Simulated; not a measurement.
MnIr

```
CELL_PARAMETERS angstrom
2.53050 0.00000 0.00000
0.00000 2.53050 0.00000
0.00000 0.00000 3.38186
ATOMIC_POSITIONS crystal
Mn 0.50000 0.50000 0.50000
Ir 0.00000 0.00000 0.00000
```

Space group P4/mmm; computed pressure about 59 GPa in this cell; computed without spin polarisation.

All numbers below come from DFT, PBEsol, PAW with the program's default frozen-core files, scalar-relativistic.

What will maps of the valence pseudo-density and electron localisation function show?

Mn–Ir (2.46 Å): the density is about 0.55 e/Å³ at the midpoint; the ELF is about 0.35 at the midpoint.
Mn–Mn (2.53 Å): ρ at the midpoint is about 0.37 e/Å³; the ELF is about 0.30 at the midpoint.
Ir–Ir (2.53 Å): the density is about 0.63 e/Å³ at the midpoint; the ELF is about 0.35 at the midpoint.

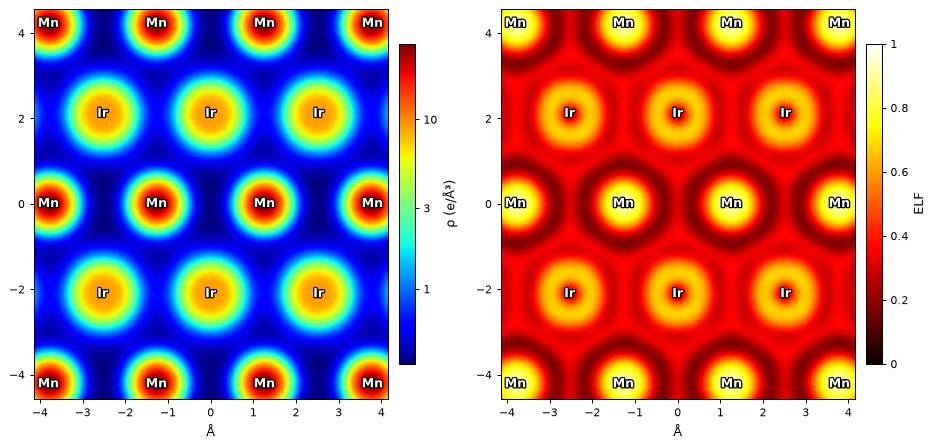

Computed valence pseudo-density and electron localisation function on the (101) plane of the conventional cell, in this order. 

The density is the valence pseudo-density of a PAW calculation; it isn't the true density close to the nuclei.

Timing: the run behind this (2 atoms in its input) took 6.9 s (wall time) on one thread of Arm Neoverse V1, with a peak memory of 0.37 GiB. The command was `dft run input.yaml --threads 1 --pin off --max-ram 3072MiB --backend cpu --events-out ev --progress --plain --runs-dir out`. The host was shared, so the time is rough. The program was a development build.
